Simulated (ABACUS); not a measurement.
**PbS: geometry relaxation (part 1 of 2)**

System: PbS (Fm-3m, 2 atoms in the cell).
Method: Kohn-Sham DFT of a periodic cell, PBEsol, PseudoDojo NC SR 0.4.1 PBE standard, no spin polarisation (ABACUS 3.10.1).

The structure derives from an entry of the Crystallography Open Database.

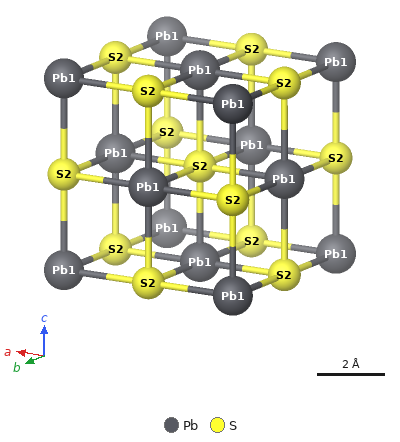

Figure 1. The structure as given in the input (ball-and-stick view of the cell 4 times as large as that of the calculation, set on its symmetry axes, seen at an oblique angle; atoms are numbered from 1 in the order of the input). Near neighbours in the crystal (not all of them lie inside the picture): Pb has 6 S at 2.97 Å; S has 6 Pb at 2.97 Å.

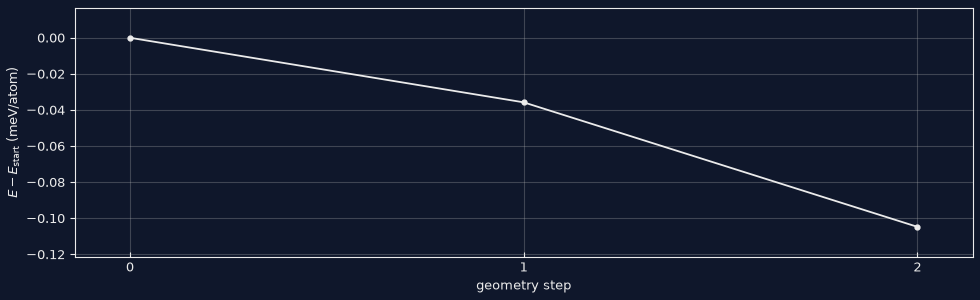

Figure 2. Progress of the relaxation, step by step (steps are counted from 0). No atom moves by more than 0.005 Å relative to the cell. The volume changes by +0.5 %, with a = b = c 5.931 → 5.941 Å (+0.2 %). Among the contacts that change: Pb1–S2 2.966 → 2.970 Å. The space group stays Fm-3m (No. 225). The energy falls by 0.1 meV per atom in 2 geometry steps. All forces vanish by symmetry, so only the cell relaxes. The pressure goes from 0.27 to 0.00 GPa. (Atoms are counted from 1 in the order of the input.)

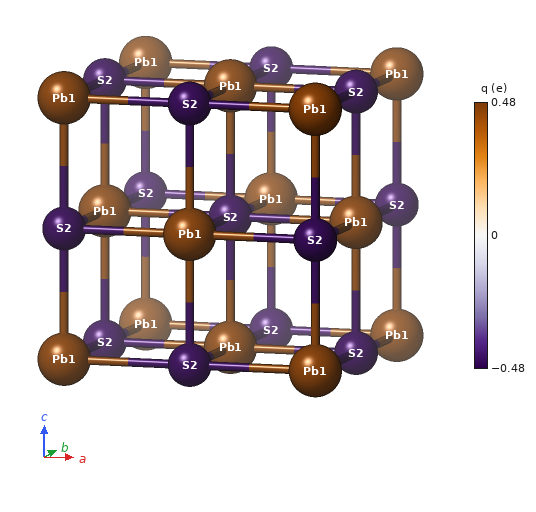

Figure 3. Mulliken charges, as the colour of each atom (ball-and-stick view of the cell 4 times as large as that of the calculation, set on its symmetry axes, seen slightly off an axis; atoms are numbered from 1 in the order of the input). By element: Pb +0.46 and S −0.46 e.

The input and output of the run follow.

### Input
```python
"""Relaxation by an ASE optimiser with ABACUS as a small file-based calculator."""
import re
import subprocess
import numpy as np
from ase.calculators.calculator import Calculator, all_changes
from ase.filters import FrechetCellFilter
from ase.io import read
from ase.optimize import BFGS
from ase.stress import full_3x3_to_voigt_6_stress
from ase.units import Bohr, GPa

atoms = read("PbS.xyz")
atoms = atoms[(-atoms.numbers).argsort(kind="stable")]  # ABACUS lists atoms element by element
pseudo = {'Pb': 'Pb.upf', 'S': 'S.upf'}
orbital = {'Pb': 'Pb_confined-atom_8au_2s2p2d.orb', 'S': 'S_confined-atom_7au_2s2p1d.orb'}
magmoms = None
kmesh = [7, 7, 7]
params = {
    'suffix': 'PbS',
    'calculation': 'scf',
    'basis_type': 'lcao',
    'pseudo_dir': './',
    'orbital_dir': './',
    'symmetry': 1,
    'dft_functional': 'pbesol',
    'ecutwfc': 100,
    'pseudo_rcut': 10,
    'nspin': 1,
    'nbands': 14,
    'ks_solver': 'genelpa',
    'smearing_method': 'fd',
    'smearing_sigma': 0.00367493,
    'scf_thr': 1e-07,
    'scf_nmax': 100,
    'mixing_type': 'broyden',
    'mixing_beta': 0.7,
    'cal_force': 1,
    'cal_stress': 1,
    'out_mul': 1,
}


def write_input(atoms):
    symbols = atoms.get_chemical_symbols()
    elements = list(dict.fromkeys(symbols))
    lines = ["ATOMIC_SPECIES"] + [f"{e} {atoms.get_masses()[symbols.index(e)]:.4f} {pseudo[e]}" for e in elements]
    if orbital:
        lines += ["", "NUMERICAL_ORBITAL"] + [orbital[e] for e in elements]
    lines += ["", "LATTICE_CONSTANT", f"{1 / Bohr:.10f}", "", "LATTICE_VECTORS"]
    lines += [" ".join(f"{x:.10f}" for x in v) for v in atoms.cell]
    lines += ["", "ATOMIC_POSITIONS", "Direct"]
    for e in elements:
        lines += ["", e, "0.0", str(symbols.count(e))]
        for i, p in enumerate(atoms.get_scaled_positions(wrap=False)):
            if symbols[i] == e:
                mag = "" if magmoms is None else " mag " + " ".join(str(x) for x in (magmoms[i] if isinstance(magmoms[i], list) else [magmoms[i]]))
                lines.append(" ".join(f"{x:.10f}" for x in p) + " 1 1 1" + mag)
    open("STRU", "w").write("\n".join(lines) + "\n")
    open("KPT", "w").write("K_POINTS\n0\nGamma\n%d %d %d 0 0 0\n" % tuple(kmesh))
    open("INPUT", "w").write("INPUT_PARAMETERS\n" + "".join(f"{k:<20s}{v}\n" for k, v in params.items()))


class Abacus(Calculator):
    implemented_properties = ["energy", "free_energy", "forces", "stress"]

    def calculate(self, atoms=None, properties=("energy",), system_changes=all_changes):
        super().calculate(atoms, properties, system_changes)
        write_input(self.atoms)
        subprocess.run(['mpirun', '-np', '4', 'abacus'], check=True)
        log = open("OUT.PbS/running_scf.log").read()
        if "charge density convergence is achieved" not in log:
            raise RuntimeError("SCF not converged")
        rows = lambda title, n: np.array([l.split()[-3:] for l in log.split(title)[-1].split("\n")[2:2 + n]], float)
        energy = float(re.findall(r"FINAL_ETOT_IS (\S+)", log)[-1])
        stress = -rows("TOTAL-STRESS", 3) / 10 * GPa  # ABACUS prints kbar, compression positive
        self.results = dict(energy=energy, free_energy=energy, forces=rows("TOTAL-FORCE", len(self.atoms)), stress=full_3x3_to_voigt_6_stress(stress))


atoms.calc = Abacus()
opt = BFGS(FrechetCellFilter(atoms), logfile="opt.log", trajectory="relax.traj")
print("optimiser converged:", opt.run(fmax=0.01, steps=60))
```

### File PbS.xyz
```
2
Lattice="0.0000000000 2.9657500000 2.9657500000 2.9657500000 0.0000000000 2.9657500000 2.9657500000 2.9657500000 0.0000000000" Properties=species:S:1:pos:R:3 pbc="T T T"
Pb     0.0000000000      0.0000000000      0.0000000000
S      2.9657500000      2.9657500000      2.9657500000
```

### File INPUT
```
INPUT_PARAMETERS
suffix              PbS
calculation         scf
basis_type          lcao
pseudo_dir          ./
orbital_dir         ./
symmetry            1
dft_functional      pbesol
ecutwfc             100
pseudo_rcut         10
nspin               1
nbands              14
ks_solver           genelpa
smearing_method     fd
smearing_sigma      0.00367493
scf_thr             1e-07
scf_nmax            100
mixing_type         broyden
mixing_beta         0.7
cal_force           1
cal_stress          1
out_mul             1
```

### File STRU
```
ATOMIC_SPECIES
Pb 207.2000 Pb.upf
S 32.0600 S.upf

NUMERICAL_ORBITAL
Pb_confined-atom_8au_2s2p2d.orb
S_confined-atom_7au_2s2p1d.orb

LATTICE_CONSTANT
1.8897261258

LATTICE_VECTORS
0.0000000000 2.9703464324 2.9703464324
2.9703464324 0.0000000000 2.9703464324
2.9703464324 2.9703464324 0.0000000000

ATOMIC_POSITIONS
Direct

Pb
0.0
1
0.0000000000 0.0000000000 -0.0000000000 1 1 1

S
0.0
1
0.5000000000 0.5000000000 0.5000000000 1 1 1
```

### File KPT
```
K_POINTS
0
Gamma
7 7 7 0 0 0
```

Run as:
```bash
OMP_NUM_THREADS=1 python run_abacus.py > log
```

### Log
```
ABACUS v3.10.1

               Atomic-orbital Based Ab-initio Computation at UStc

 ------------------------------------------------------------------------------------

 READING GENERAL INFORMATION
                           global_out_dir = OUT.PbS/
                           global_in_card = INPUT
                               pseudo_dir = ./
                              orbital_dir = ./
                                    DSIZE = 4
                                    GSIZE = 1

 READING UNITCELL INFORMATION
                                    ntype = 2
                  lattice constant (Bohr) = 1.88973
              lattice constant (Angstrom) = 1

 READING ATOM TYPE 1
                               atom label = Pb
                      L=0, number of zeta = 2
                      L=1, number of zeta = 2
                      L=2, number of zeta = 2
             number of atom for this type = 1

 READING ATOM TYPE 2
                               atom label = S
                      L=0, number of zeta = 2
                      L=1, number of zeta = 2
                      L=2, number of zeta = 1
             number of atom for this type = 1

                        TOTAL ATOM NUMBER = 2
DIRECT COORDINATES
    atom                   x                   y                   z     mag                  vx                  vy                  vz
taud_Pb1            0.0000000000        0.0000000000        0.0000000000  0.0000        0.0000000000        0.0000000000        0.0000000000
taud_S1            0.5000000000        0.5000000000        0.5000000000  0.0000        0.0000000000        0.0000000000        0.0000000000

                          Volume (Bohr^3) = 353.71
                             Volume (A^3) = 52.4144

 Lattice vectors: (Cartesian coordinate: in unit of a_0)
                   +0            +2.97035            +2.97035
             +2.97035                  +0            +2.97035
             +2.97035            +2.97035                  +0
 Reciprocal vectors: (Cartesian coordinate: in unit of 2 pi/a_0)
            -0.168331           +0.168331           +0.168331
            +0.168331           -0.168331           +0.168331
            +0.168331           +0.168331           -0.168331
 The esolver type has been set to : ksdft_lcao

                PAO radial cut off (Bohr) = 10

 Read in pseudopotential file is Pb.upf
                     pseudopotential type = NC
          exchange-correlation functional = PBE
                 nonlocal core correction = 1
                        valence electrons = 14
                                     lmax = 2
                           number of zeta = 3
                     number of projectors = 6
                           L of projector = 0
                           L of projector = 0
                           L of projector = 1
                           L of projector = 1
                           L of projector = 2
                           L of projector = 2
 XC functional updated to : pbesol
          exchange-correlation functional = PBESOL
                PAO radial cut off (Bohr) = 10

 Read in pseudopotential file is S.upf
                     pseudopotential type = NC
          exchange-correlation functional = PBE
                 nonlocal core correction = 1
                        valence electrons = 6
                                     lmax = 2
                           number of zeta = 2
                     number of projectors = 6
                           L of projector = 0
                           L of projector = 0
                           L of projector = 1
                           L of projector = 1
                           L of projector = 2
                           L of projector = 2
 XC functional updated to : pbesol
          exchange-correlation functional = PBESOL
     initial pseudo atomic orbital number = 13

 SETUP THE ELECTRONS NUMBER
            electron number of element Pb = 14
      total electron number of element Pb = 14
             electron number of element S = 6
       total electron number of element S = 6
            AUTOSET number of electrons:  = 20
                           occupied bands = 10
                                   NLOCAL = 31
                                   NBANDS = 14
                                   NBANDS = 14
                                   NLOCAL = 31

%%%%%%%%%%%%%%%%%%%%%%%%%%%%%%%%%%%%%%%%%%%%%%%%%%%%%%%%%%%%%%%%%%%%%%%%%%%%%%%%%%%%%%%%%%%%%%%%%%%%%%%%%%
 Warning: the number of valence electrons in pseudopotential > 4 for Pb: [Xe] 4f14 5d10 6s2 6p2
 Pseudopotentials with additional electrons can yield (more) accurate outcomes, but may be less efficient.
 If you're confident that your chosen pseudopotential is appropriate, you can safely ignore this warning.
%%%%%%%%%%%%%%%%%%%%%%%%%%%%%%%%%%%%%%%%%%%%%%%%%%%%%%%%%%%%%%%%%%%%%%%%%%%%%%%%%%%%%%%%%%%%%%%%%%%%%%%%%%

 SETUP THE PLANE WAVE BASIS
 energy cutoff for charge/potential (unit:Ry) = 400
            fft grid for charge/potential = [ 54, 54, 54 ]
                        fft grid division = [ 2, 2, 2 ]
        big fft grid for charge/potential = [ 27, 27, 27 ]
                                     nbxx = 5103
                                     nrxx = 40824

 SETUP PLANE WAVES FOR CHARGE/POTENTIAL
                    number of plane waves = 47831
                         number of sticks = 1735

 PARALLEL PW FOR CHARGE/POTENTIAL
     PROC   COLUMNS(POT)             PW
        1            434          11959
        2            434          11959
        3            433          11955
        4            434          11958
 --------------- sum -------------------
        4           1735          47831
                            number of |g| = 423
                                  max |g| = 36.1273
                                  min |g| = 0.0850055

----------- Double Check Mixing Parameters Begin ------------
mixing_type: broyden
mixing_beta: 0.7
mixing_gg0: 1
mixing_gg0_min: 0.1
mixing_ndim: 8
----------- Double Check Mixing Parameters End ------------

 LATTICE VECTORS: (CARTESIAN COORDINATE: IN UNIT OF A0)
                   +0            +2.97035            +2.97035
             +2.97035                  +0            +2.97035
             +2.97035            +2.97035                  +0
                       right hand lattice = 1
                                   NORM_A = 4.2007
                                   NORM_B = 4.2007
                                   NORM_C = 4.2007
                           ALPHA (DEGREE) = 60
                           BETA  (DEGREE) = 60
                           GAMMA (DEGREE) = 60

 The lattice vectors have been changed (STRU_SIMPLE.cif)

(for optimal symmetric configuration:)
                             BRAVAIS TYPE = 3
                     BRAVAIS LATTICE NAME = 03. Cubic F (face-centered)
                                    ibrav = 3
                                    IBRAV = 3
                                  BRAVAIS = FACE CENTERED CUBIC
                       LATTICE CONSTANT A = 5.94069
Original cell was already a primitive cell.
                        ROTATION MATRICES = 48
              PURE POINT GROUP OPERATIONS = 48
                   SPACE GROUP OPERATIONS = 48
                              POINT GROUP = O_h
               POINT GROUP IN SPACE GROUP = O_h

 SETUP K-POINTS
                                    nspin = 1
                   Input type of k points = Monkhorst-Pack(Gamma)
                                   nkstot = 343
                       right hand lattice = 1
(for reciprocal lattice: )
                             BRAVAIS TYPE = 2
                     BRAVAIS LATTICE NAME = 02. Cubic I (body-centered)
                                    ibrav = 2
                       right hand lattice = 1
(for k-lattice: )
                             BRAVAIS TYPE = 2
                     BRAVAIS LATTICE NAME = 02. Cubic I (body-centered)
                                    ibrav = 2
                       right hand lattice = 1
                        ROTATION MATRICES = 48
                               nkstot_ibz = 20
K-POINTS REDUCTION ACCORDING TO SYMMETRY
     IBZ    DIRECT_X    DIRECT_Y    DIRECT_Z  WEIGHT  ibz2bz
       1  0.00000000  0.00000000  0.00000000  0.0029       0
       2  0.14285714  0.14285714  0.14285714  0.0233       1
       3  0.28571429  0.28571429  0.28571429  0.0233       2
       4  0.42857143  0.42857143  0.42857143  0.0233       3
       5  0.14285714  0.14285714  0.00000000  0.0175       8
       6  0.28571429  0.14285714  0.28571429  0.0700       9
       7  0.42857143  0.28571429  0.42857143  0.0700      10
       8 -0.42857143  0.42857143  0.42857143  0.0700      11
       9  0.42857143  0.28571429  0.28571429  0.0700      12
      10  0.28571429  0.14285714  0.14285714  0.0350      13
      11  0.28571429  0.28571429  0.00000000  0.0175      16
      12  0.42857143  0.42857143  0.14285714  0.0700      17
      13 -0.28571429  0.42857143  0.42857143  0.0700      18
      14 -0.42857143  0.28571429  0.28571429  0.0350      19
      15  0.42857143  0.42857143  0.00000000  0.0175      24
      16 -0.14285714  0.42857143  0.42857143  0.0350      25
      17  0.42857143  0.28571429  0.14285714  0.0700      66
      18 -0.42857143  0.42857143  0.28571429  0.1399      67
      19 -0.42857143  0.42857143  0.14285714  0.0700      74
      20 -0.28571429  0.42857143  0.28571429  0.0700      75

                               nkstot now = 20
[... K-POINTS DIRECT COORDINATES: 20 rows ...]

           k-point number in this process = 20
       minimum distributed K point number = 20
[... stars of the k points ...]

[... K-POINTS CARTESIAN COORDINATES: 20 rows ...]

[... K-POINTS DIRECT COORDINATES: 20 rows ...]

 SETUP PLANE WAVES FOR WAVE FUNCTIONS
     energy cutoff for wavefunc (unit:Ry) = 100
              fft grid for wave functions = [ 54, 54, 54 ]
                    number of plane waves = 7631
                         number of sticks = 511

 PARALLEL PW FOR WAVE FUNCTIONS
     PROC   COLUMNS(POT)             PW
        1            128           1907
        2            128           1908
        3            128           1909
        4            127           1907
 --------------- sum -------------------
        4            511           7631

 SET NONLOCAL PSEUDOPOTENTIAL PROJECTORS
 SET NONLOCAL PSEUDOPOTENTIAL PROJECTORS
 max number of nonlocal projetors among all species is 6

 -------------------------------------------
 SELF-CONSISTENT
```
